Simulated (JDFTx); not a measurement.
**Run report: NaMgF₃, geometry relaxation (part 1 of 2)**

- system: NaMgF₃ (Pm-3m, 5 atoms in the cell)
- method: Kohn-Sham DFT of a periodic cell, LDA, PseudoDojo-SR-LDA-0.4.1-standard, no spin polarisation (JDFTx 1.7.0 (patched build))

The structure derives from a Materials Project entry.

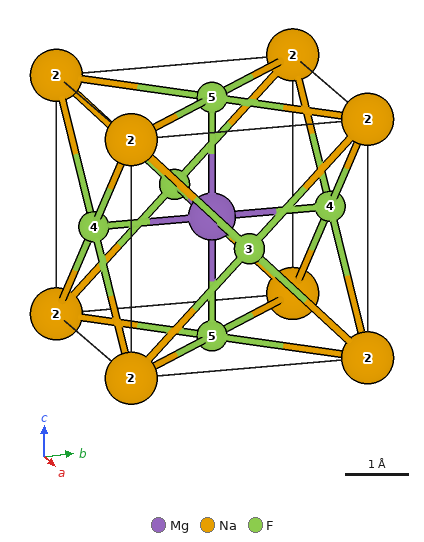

Fig. 1: The starting structure (ball-and-stick view of the cell of the calculation, seen slightly off an axis; atoms are numbered from 1 in the order of the input).

## Summary

| quantity | value |
| --- | --- |
| outcome | converged |
| space group (tolerance 0.01 Å) | Pm-3m (221) |
| electrons treated | 40 |
| free energy | −4824.9359 eV |
| gap on the k-point mesh | 6.13 eV |
| pressure | 0.01 GPa |
| final volume | 56.16 Å³ |
| largest force (length of the vector) at the end | under 0.001 eV/Å |
| final cell | a = 3.830 Å, b = 3.830 Å, c = 3.830 Å, α = 90.00°, β = 90.00°, γ = 90.00° |
| hardware | 2 threads of Arm Neoverse V1, 24 GiB of memory available, shared host |

## Input file
```
include NaMgF3.lattice
coords-type Lattice
include NaMgF3.ionpos

ion-species pseudo/Mg.upf
ion-species pseudo/Na.upf
ion-species pseudo/F.upf
elec-cutoff 44 352
elec-ex-corr lda-PW
kpoint-folding 7 7 7
elec-smearing Fermi 0.0018374661
elec-n-bands 27
electronic-SCF nIterations 100 energyDiffThreshold 1e-09
electronic-minimize nIterations 30 energyDiffThreshold 1e-7
forces-output-coords Cartesian
lattice-minimize nIterations 40 energyDiffThreshold 1e-6

dump-name run.$VAR
dump End Ecomponents EigStats BandEigs Kpoints Forces Stress
```

## File NaMgF3.lattice
```
lattice \
    7.4660036725     0.0000000000     0.0000000000 \
    0.0000000000     7.4660036725     0.0000000000 \
    0.0000000000     0.0000000000     7.4660036725
```

## File NaMgF3.ionpos
```
ion Mg     0.5000000000     0.5000000000     0.5000000000 1
ion Na     0.0000000000     0.0000000000     0.0000000000 1
ion F      0.0000000000     0.5000000000     0.5000000000 1
ion F      0.5000000000     0.0000000000     0.5000000000 1
ion F      0.5000000000     0.5000000000     0.0000000000 1
```

Launch command:
```bash
jdftx -c 2 -i NaMgF3.in -o NaMgF3.out
```

## The program's output
```
*************** JDFTx 1.7.0 (patched build) ***************

Input parsed successfully to the following command list (including defaults):
[... the input with its defaults ...]

---------- Setting up symmetries ----------

Found 48 point-group symmetries of the bravais lattice
Found 48 space-group symmetries with basis
Applied RMS atom displacement 0 bohrs to make symmetries exact.

---------- Initializing the Grid ----------
R =
[        7.466            0            0  ]
[            0        7.466            0  ]
[            0            0        7.466  ]
unit cell volume = 416.164
G =
[   0.841573          0          0  ]
[          0   0.841573          0  ]
[          0          0   0.841573  ]
Minimum fftbox size, Smin = [  64  64  64  ]
Chosen fftbox size, S = [  64  64  64  ]

---------- Initializing tighter grid for wavefunction operations ----------
R =
[        7.466            0            0  ]
[            0        7.466            0  ]
[            0            0        7.466  ]
unit cell volume = 416.164
G =
[   0.841573          0          0  ]
[          0   0.841573          0  ]
[          0          0   0.841573  ]
Minimum fftbox size, Smin = [  48  48  48  ]
Chosen fftbox size, S = [  48  48  48  ]

---------- Exchange Correlation functional ----------
Initalized Slater LDA exchange.
Initalized Perdew-Wang LDA correlation.

---------- Setting up pseudopotentials ----------
Width of ionic core gaussian charges (only for fluid interactions / plotting) set to 0

Reading pseudopotential file 'pseudo/Mg.upf':
  'Mg' pseudopotential, 'SLA  PW   NOGX NOGC' functional
  Generated using ONCVPSP code by D. R. Hamann
  10 valence electrons, 3 orbitals, 4 projectors, 1001 radial grid points, with lMax = 1
    2S    l: 0   occupation:  2.0   eigenvalue: -2.914109
    2P    l: 1   occupation:  6.0   eigenvalue: -1.717148
    3S    l: 0   occupation:  2.0   eigenvalue: -0.175731
  Core radius for overlap checks: 1.50 bohrs.

Reading pseudopotential file 'pseudo/Na.upf':
  'Na' pseudopotential, 'SLA  PW   NOGX NOGC' functional
  Generated using ONCVPSP code by D. R. Hamann
  9 valence electrons, 3 orbitals, 4 projectors, 1001 radial grid points, with lMax = 1
    2S    l: 0   occupation:  2.0   eigenvalue: -2.070187
    2P    l: 1   occupation:  6.0   eigenvalue: -1.059373
    3S    l: 0   occupation:  1.0   eigenvalue: -0.103610
  Core radius for overlap checks: 1.48 bohrs.

Reading pseudopotential file 'pseudo/F.upf':
  'F' pseudopotential, 'SLA  PW   NOGX NOGC' functional
  Generated using ONCVPSP code by D. R. Hamann
  7 valence electrons, 2 orbitals, 5 projectors, 824 radial grid points, with lMax = 2
    2S    l: 0   occupation:  2.0   eigenvalue: -1.089583
    2P    l: 1   occupation:  5.0   eigenvalue: -0.415093
  Core radius for overlap checks: 1.56 bohrs.

Initialized 3 species with 5 total atoms.

Folded 1 k-points by 7x7x7 to 343 k-points.

---------- Setting up k-points, bands, fillings ----------
Reduced to 20 k-points under symmetry.
Computing the number of bands and number of electrons
Calculating initial fillings.
nElectrons:  40.000000   nBands: 27   nStates: 20

----- Setting up reduced wavefunction bases (one per k-point) -----
average nbasis = 5799.606 , ideal nbasis = 5801.464

---------- Setting up ewald sum ----------
Optimum gaussian width for ewald sums = 2.277735 bohr.
Real space sum over 729 unit cells with max indices [  4  4  4  ]
Reciprocal space sum over 2197 terms with max indices [  6  6  6  ]

---------- Allocating electronic variables ----------
Initializing wave functions:  linear combination of atomic orbitals
Note: number of bands (27) exceeds available atomic orbitals (22)
Mg pseudo-atom occupations:   s ( 2 2 )  p ( 6 )
Na pseudo-atom occupations:   s ( 2 1 )  p ( 6 )
F pseudo-atom occupations:   s ( 2 )  p ( 5 )
	FillingsUpdate:  mu: +0.260293674  nElectrons: 40.000000
LCAOMinimize: Iter:   0  F: -177.0315732442588228  |grad|_K:  4.965e-03  alpha:  1.000e+00
	FillingsUpdate:  mu: +0.179711465  nElectrons: 40.000000
LCAOMinimize: Iter:   1  F: -177.1531057610890230  |grad|_K:  7.714e-04  alpha:  5.070e-01  linmin: -2.475e-01  cgtest:  8.248e-01
LCAOMinimize: Encountered beta<0, resetting CG.
[... 9 lines of inner loops ...]
	FillingsUpdate:  mu: +0.162910616  nElectrons: 40.000000
LCAOMinimize: Iter:   6  F: -177.1554609271330492  |grad|_K:  4.860e-09  alpha:  7.860e-01  linmin: -5.067e-02  cgtest:  6.815e-01
LCAOMinimize: Encountered beta<0, resetting CG.
LCAOMinimize: Converged (|Delta F|<1.000000e-06 for 2 iters).

--------- Lattice Minimization ---------

-------- Electronic minimization -----------
Will mix electronic density at each iteration.
	FillingsUpdate:  mu: +0.162910616  nElectrons: 40.000000
	FillingsUpdate:  mu: +0.157524532  nElectrons: 40.000000
SCF: Cycle:  0   F: -177.214688594483505   dF: -5.923e-02   |Residual|: 3.665e-01   |deigs|: 7.164e-02
	FillingsUpdate:  mu: +0.086401752  nElectrons: 40.000000
SCF: Cycle:  1   F: -177.307983121962593   dF: -9.329e-02   |Residual|: 3.086e-02   |deigs|: 4.529e-02
	FillingsUpdate:  mu: +0.090536201  nElectrons: 40.000000
SCF: Cycle:  2   F: -177.308475797444913   dF: -4.927e-04   |Residual|: 1.623e-02   |deigs|: 4.362e-03
	FillingsUpdate:  mu: +0.094110651  nElectrons: 40.000000
SCF: Cycle:  3   F: -177.308610669631406   dF: -1.349e-04   |Residual|: 8.378e-03   |deigs|: 5.680e-03
	FillingsUpdate:  mu: +0.092825295  nElectrons: 40.000000
SCF: Cycle:  4   F: -177.308648444767528   dF: -3.778e-05   |Residual|: 2.617e-03   |deigs|: 1.582e-03
	FillingsUpdate:  mu: +0.093335937  nElectrons: 40.000000
SCF: Cycle:  5   F: -177.308652332310885   dF: -3.888e-06   |Residual|: 8.533e-04   |deigs|: 8.977e-04
	FillingsUpdate:  mu: +0.093546242  nElectrons: 40.000000
SCF: Cycle:  6   F: -177.308652871452551   dF: -5.391e-07   |Residual|: 4.030e-04   |deigs|: 2.354e-04
	FillingsUpdate:  mu: +0.093524373  nElectrons: 40.000000
SCF: Cycle:  7   F: -177.308652938482254   dF: -6.703e-08   |Residual|: 9.426e-05   |deigs|: 6.986e-05
	FillingsUpdate:  mu: +0.093517230  nElectrons: 40.000000
SCF: Cycle:  8   F: -177.308652946620413   dF: -8.138e-09   |Residual|: 3.882e-05   |deigs|: 4.492e-05
	FillingsUpdate:  mu: +0.093512970  nElectrons: 40.000000
SCF: Cycle:  9   F: -177.308652948311419   dF: -1.691e-09   |Residual|: 8.747e-06   |deigs|: 4.125e-05
	FillingsUpdate:  mu: +0.093515023  nElectrons: 40.000000
SCF: Cycle: 10   F: -177.308652948600184   dF: -2.888e-10   |Residual|: 8.217e-06   |deigs|: 3.292e-05
	FillingsUpdate:  mu: +0.093514374  nElectrons: 40.000000
SCF: Cycle: 11   F: -177.308652948679764   dF: -7.958e-11   |Residual|: 1.972e-06   |deigs|: 2.922e-05
SCF: Converged (|Delta E|<1.000000e-09 for 2 iters).

Setting wave functions to eigenvectors of Hamiltonian
# Lattice vectors:
R =
[        7.466            0            0  ]
[            0        7.466            0  ]
[            0            0        7.466  ]
unit cell volume = 416.164

# Strain tensor in Cartesian coordinates:
[            0            0            0  ]
[            0            0            0  ]
[            0            0            0  ]

# Stress tensor in Cartesian coordinates [Eh/a0^3]:
[  0.000221229            0            0  ]
[            0  0.000221229            0  ]
[            0            0  0.000221229  ]

# Ionic positions in lattice coordinates:
ion Mg   0.500000000000000   0.500000000000000   0.500000000000000 1
ion Na   0.000000000000000   0.000000000000000   0.000000000000000 1
ion F   0.000000000000000   0.500000000000000   0.500000000000000 1
ion F   0.500000000000000   0.000000000000000   0.500000000000000 1
ion F   0.500000000000000   0.500000000000000   0.000000000000000 1

# Forces in Cartesian coordinates:
force Mg  -0.000000000000000   0.000000000000000  -0.000000000000000 1
force Na   0.000000000000000  -0.000000000000000   0.000000000000000 1
force F   0.000000000000000   0.000000000000000   0.000000000000000 1
force F   0.000000000000000   0.000000000000000   0.000000000000000 1
force F   0.000000000000000  -0.000000000000000   0.000000000000000 1

# Energy components:
   Eewald =     -100.9059298147082444
       EH =       59.9413737727583040
     Eloc =     -176.2455300168108181
      Enl =      -41.2598315409263705
      Exc =      -30.7033871724709471
 Exc_core =        1.6502419492381450
       KE =      110.2144098742402178
-------------------------------------
     Etot =     -177.3086529486797644
       TS =        0.0000000000000016
-------------------------------------
        F =     -177.3086529486797644

LatticeMinimize: Iter:   0  F: -177.308652948679764  |grad|_K:  2.136e-02

#--- Lowdin population analysis ---
# oxidation-state Mg +1.647
# oxidation-state Na +0.761
# oxidation-state F -0.745 -0.745 -0.745

-------- Electronic minimization -----------
Will mix electronic density at each iteration.
	FillingsUpdate:  mu: +0.093514374  nElectrons: 40.000000
	FillingsUpdate:  mu: +0.094281716  nElectrons: 40.000000
SCF: Cycle:  0   F: -177.309087746357335   dF: -3.436e-06   |Residual|: 3.961e-03   |deigs|: 8.900e-05
	FillingsUpdate:  mu: +0.095054227  nElectrons: 40.000000
SCF: Cycle:  1   F: -177.309098486439780   dF: -1.074e-05   |Residual|: 3.740e-04   |deigs|: 4.941e-04
	FillingsUpdate:  mu: +0.095019378  nElectrons: 40.000000
SCF: Cycle:  2   F: -177.309098670733874   dF: -1.843e-07   |Residual|: 1.110e-04   |deigs|: 4.470e-05
	FillingsUpdate:  mu: +0.095009481  nElectrons: 40.000000
SCF: Cycle:  3   F: -177.309098687767005   dF: -1.703e-08   |Residual|: 6.809e-05   |deigs|: 2.244e-05
	FillingsUpdate:  mu: +0.094995432  nElectrons: 40.000000
SCF: Cycle:  4   F: -177.309098692356343   dF: -4.589e-09   |Residual|: 1.835e-05   |deigs|: 1.624e-05
	FillingsUpdate:  mu: +0.094997251  nElectrons: 40.000000
SCF: Cycle:  5   F: -177.309098693144961   dF: -7.886e-10   |Residual|: 8.406e-06   |deigs|: 7.863e-06
	FillingsUpdate:  mu: +0.094996975  nElectrons: 40.000000
SCF: Cycle:  6   F: -177.309098693285108   dF: -1.401e-10   |Residual|: 3.420e-06   |deigs|: 6.520e-06
SCF: Converged (|Delta E|<1.000000e-09 for 2 iters).

Setting wave functions to eigenvectors of Hamiltonian
LatticeMinimize: 	Wolfe criterion not satisfied: alpha: 1  (E-E0)/|gdotd0|: -0.977074  gdotd/gdotd0: 0.952071 (taking cubic step)

-------- Electronic minimization -----------
Will mix electronic density at each iteration.
	FillingsUpdate:  mu: +0.094996975  nElectrons: 40.000000
	FillingsUpdate:  mu: +0.096561425  nElectrons: 40.000000
SCF: Cycle:  0   F: -177.309882114111957   dF: -1.481e-05   |Residual|: 7.906e-03   |deigs|: 1.614e-04
	FillingsUpdate:  mu: +0.098098092  nElectrons: 40.000000
SCF: Cycle:  1   F: -177.309924367217434   dF: -4.225e-05   |Residual|: 7.307e-04   |deigs|: 9.807e-04
	FillingsUpdate:  mu: +0.098032471  nElectrons: 40.000000
SCF: Cycle:  2   F: -177.309925061976344   dF: -6.948e-07   |Residual|: 2.168e-04   |deigs|: 8.375e-05
	FillingsUpdate:  mu: +0.098015930  nElectrons: 40.000000
SCF: Cycle:  3   F: -177.309925123905714   dF: -6.193e-08   |Residual|: 1.384e-04   |deigs|: 4.048e-05
	FillingsUpdate:  mu: +0.097986944  nElectrons: 40.000000
SCF: Cycle:  4   F: -177.309925141123415   dF: -1.722e-08   |Residual|: 3.894e-05   |deigs|: 2.956e-05
	FillingsUpdate:  mu: +0.097992631  nElectrons: 40.000000
SCF: Cycle:  5   F: -177.309925144196399   dF: -3.073e-09   |Residual|: 1.866e-05   |deigs|: 8.169e-06
	FillingsUpdate:  mu: +0.097991282  nElectrons: 40.000000
SCF: Cycle:  6   F: -177.309925144727345   dF: -5.309e-10   |Residual|: 7.061e-06   |deigs|: 4.500e-06
	FillingsUpdate:  mu: +0.097988958  nElectrons: 40.000000
SCF: Cycle:  7   F: -177.309925144845238   dF: -1.179e-10   |Residual|: 2.758e-06   |deigs|: 4.787e-06
SCF: Converged (|Delta E|<1.000000e-09 for 2 iters).

Setting wave functions to eigenvectors of Hamiltonian
# Lattice vectors:
R =
[      7.42905            0            0  ]
[            0      7.42905            0  ]
[            0            0      7.42905  ]
unit cell volume = 410.015

# Strain tensor in Cartesian coordinates:
[  -0.00494964            0            0  ]
[            0  -0.00494964            0  ]
[            0            0  -0.00494964  ]

# Stress tensor in Cartesian coordinates [Eh/a0^3]:
[  0.000192174            0            0  ]
[            0  0.000192174            0  ]
[            0            0  0.000192174  ]

# Ionic positions in lattice coordinates:
ion Mg   0.500000000000000   0.500000000000000   0.500000000000000 1
ion Na   0.000000000000000   0.000000000000000   0.000000000000000 1
ion F   0.000000000000000   0.500000000000000   0.500000000000000 1
ion F   0.500000000000000   0.000000000000000   0.500000000000000 1
ion F   0.500000000000000   0.500000000000000   0.000000000000000 1

# Forces in Cartesian coordinates:
force Mg  -0.000000000000000  -0.000000000000000   0.000000000000000 1
force Na   0.000000000000000  -0.000000000000000  -0.000000000000000 1
force F   0.000000000000000   0.000000000000000   0.000000000000000 1
force F  -0.000000000000000  -0.000000000000000  -0.000000000000000 1
force F  -0.000000000000000   0.000000000000000   0.000000000000000 1

# Energy components:
   Eewald =     -101.4078617830708140
       EH =       59.6317352850671298
     Eloc =     -175.4541121354798463
      Enl =      -41.2698845700904542
      Exc =      -30.7150770454514443
 Exc_core =        1.6502419832505228
       KE =      110.2550331209296672
-------------------------------------
     Etot =     -177.3099251448452378
       TS =        0.0000000000000016
-------------------------------------
        F =     -177.3099251448452378

LatticeMinimize: Iter:   1  F: -177.309925144845238  |grad|_K:  1.828e-02  alpha:  3.000e+00  linmin: -1.000e+00

#--- Lowdin population analysis ---
# oxidation-state Mg +1.647
# oxidation-state Na +0.761
# oxidation-state F -0.745 -0.745 -0.745

-------- Electronic minimization -----------
Will mix electronic density at each iteration.
	FillingsUpdate:  mu: +0.097988958  nElectrons: 40.000000
	FillingsUpdate:  mu: +0.100000000  nElectrons: 40.000000
SCF: Cycle:  0   F: -177.309956561638074   dF: -8.799e-04   |Residual|: 6.930e-02   |deigs|: 8.223e-03
	FillingsUpdate:  mu: +0.126864419  nElectrons: 40.000000
SCF: Cycle:  1   F: -177.313063765514727   dF: -3.107e-03   |Residual|: 5.174e-03   |deigs|: 8.146e-03
	FillingsUpdate:  mu: +0.126467897  nElectrons: 40.000000
SCF: Cycle:  2   F: -177.313071608167775   dF: -7.843e-06   |Residual|: 2.336e-03   |deigs|: 6.590e-04
	FillingsUpdate:  mu: +0.126194667  nElectrons: 40.000000
SCF: Cycle:  3   F: -177.313073409471400   dF: -1.801e-06   |Residual|: 6.010e-04   |deigs|: 4.898e-04
	FillingsUpdate:  mu: +0.126274734  nElectrons: 40.000000
SCF: Cycle:  4   F: -177.313073683658558   dF: -2.742e-07   |Residual|: 3.232e-04   |deigs|: 1.779e-04
	FillingsUpdate:  mu: +0.126241486  nElectrons: 40.000000
SCF: Cycle:  5   F: -177.313073741672866   dF: -5.801e-08   |Residual|: 6.118e-05   |deigs|: 4.229e-05
	FillingsUpdate:  mu: +0.126223640  nElectrons: 40.000000
SCF: Cycle:  6   F: -177.313073749373189   dF: -7.700e-09   |Residual|: 3.436e-05   |deigs|: 2.873e-05
	FillingsUpdate:  mu: +0.126224924  nElectrons: 40.000000
SCF: Cycle:  7   F: -177.313073750923536   dF: -1.550e-09   |Residual|: 9.662e-06   |deigs|: 2.584e-05
	FillingsUpdate:  mu: +0.126226784  nElectrons: 40.000000
SCF: Cycle:  8   F: -177.313073751286481   dF: -3.629e-10   |Residual|: 6.740e-06   |deigs|: 2.676e-05
	FillingsUpdate:  mu: +0.126225480  nElectrons: 40.000000
SCF: Cycle:  9   F: -177.313073751387378   dF: -1.009e-10   |Residual|: 1.577e-06   |deigs|: 2.545e-05
SCF: Converged (|Delta E|<1.000000e-09 for 2 iters).

Setting wave functions to eigenvectors of Hamiltonian
# Lattice vectors:
R =
[      7.21438            0            0  ]
[            0      7.21438            0  ]
[            0            0      7.21438  ]
unit cell volume = 375.488

# Strain tensor in Cartesian coordinates:
[   -0.0337032            0            0  ]
[            0   -0.0337032            0  ]
[            0            0   -0.0337032  ]

# Stress tensor in Cartesian coordinates [Eh/a0^3]:
[ -2.76992e-05            0            0  ]
[            0 -2.76992e-05            0  ]
[            0            0 -2.76992e-05  ]

# Ionic positions in lattice coordinates:
ion Mg   0.500000000000000   0.500000000000000   0.500000000000000 1
ion Na   0.000000000000000  -0.000000000000000   0.000000000000000 1
ion F   0.000000000000000   0.500000000000000   0.500000000000000 1
ion F   0.500000000000000   0.000000000000000   0.500000000000000 1
ion F   0.500000000000000   0.500000000000000  -0.000000000000000 1
```
